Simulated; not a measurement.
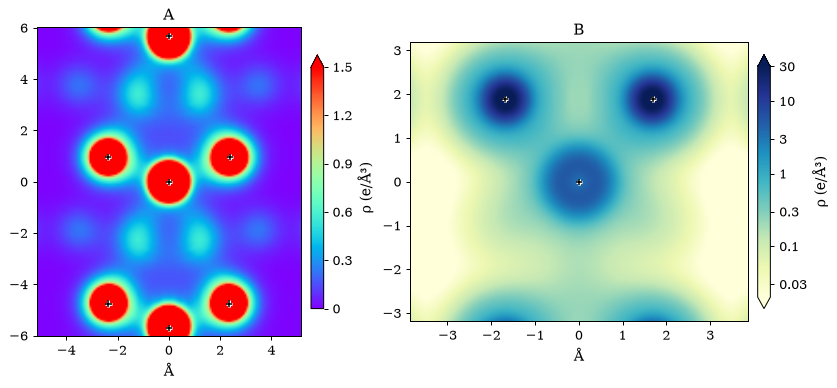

The valence electron density of 2 systems, each on a plane through atoms (crosses mark nuclei in the plane).

Level of theory: DFT PBE+D3(BJ), scalar-relativistic, plane waves, PAW.

System 1: WSe$_{2}$, the (110) plane of the conventional cell. Space group P-6m2; a structure from a database of computed crystals, not necessarily the ambient phase.

System 2: TaW$_{11}$Se$_{24}$ (cell charge +1, with a compensating background) (cell with a defect), the (101) plane of the calculation cell. 

```xyz
36
Lattice="-6.5580 0.0000 -7.0056 3.2790 5.6794 -7.0056 3.2790 -5.6794 -7.0056" Properties=species:S:1:pos:R:3 pbc="T T T"
Ta    3.2767   -0.0010   -7.0007
W    -3.2810   -0.0002   -7.0013
W    -1.6234   -2.8573  -14.0069
W    -0.0259   -0.0079   -7.0014
W    -1.6361    2.8632  -14.0068
W    -1.6341    2.8349   -7.0009
W     1.6193   -2.8573   -7.0007
W     3.2768   -5.6713   -7.0009
W     0.0216   -0.0081  -14.0058
W     1.6298    2.8346  -14.0065
W     1.6316    2.8634   -7.0006
W     3.2770   -0.0010  -14.0061
Se   -1.6101   -0.9656  -12.3119
Se   -1.6539   -0.9532   -5.3124
Se    0.0094   -3.7944  -12.3178
Se    1.6052   -0.9659   -5.3064
Se   -0.0070    1.8897  -12.3227
Se    0.0025    1.8896   -5.3172
Se   -3.2809   -3.7812  -12.3228
Se   -1.6405    4.7459  -12.3180
Se    1.6499   -0.9531  -12.3177
Se    3.2656    1.8844  -12.3180
Se   -3.2815    1.9288  -12.3124
Se    4.9154   -0.9337  -12.3178
Se   -1.6542   -0.9532   -8.6896
Se    1.6365    4.7458   -8.6897
Se   -0.0136   -3.7948   -8.6894
Se   -4.9195   -0.9335   -8.6894
Se    0.0026    1.8898   -8.6847
Se    3.2769   -3.7814   -8.6847
Se   -0.0070    1.8892  -15.6901
Se    1.6496   -0.9531  -15.6953
Se    1.6057   -0.9653   -8.6954
Se    3.2766    1.9290   -8.6945
Se   -3.2697    1.8850   -8.6897
Se   -1.6099   -0.9654  -15.7006
```

Match each panel to its system.

Panel A is system 2, TaW$_{11}$Se$_{24}$: the plane holds Ta, W and Se. W–Se (2.54 Å): ρ is about 0.55 e/Å³ halfway. Panel B is system 1, WSe$_{2}$: the plane holds W and Se. W–Se (2.53 Å): ρ is about 0.55 e/Å³ halfway.

Wall time of the runs: PBE+D3(BJ) cell relaxation (3 atoms), 36 s on 2 threads of Intel Xeon Platinum 8259CL (Skylake/Cascade Lake); PBE+D3(BJ) relaxation (36 atoms), 2.1 min on 4 threads of Intel Xeon 6975P-C (Granite Rapids). Launch command of the longer: `dft run input.yaml --threads 4 --pin off --max-ram 10240MiB --backend cpu --events-out ev --progress --plain --runs-dir out`. This isn't a like-for-like benchmark. The hosts were shared with other jobs. The program was a development build.
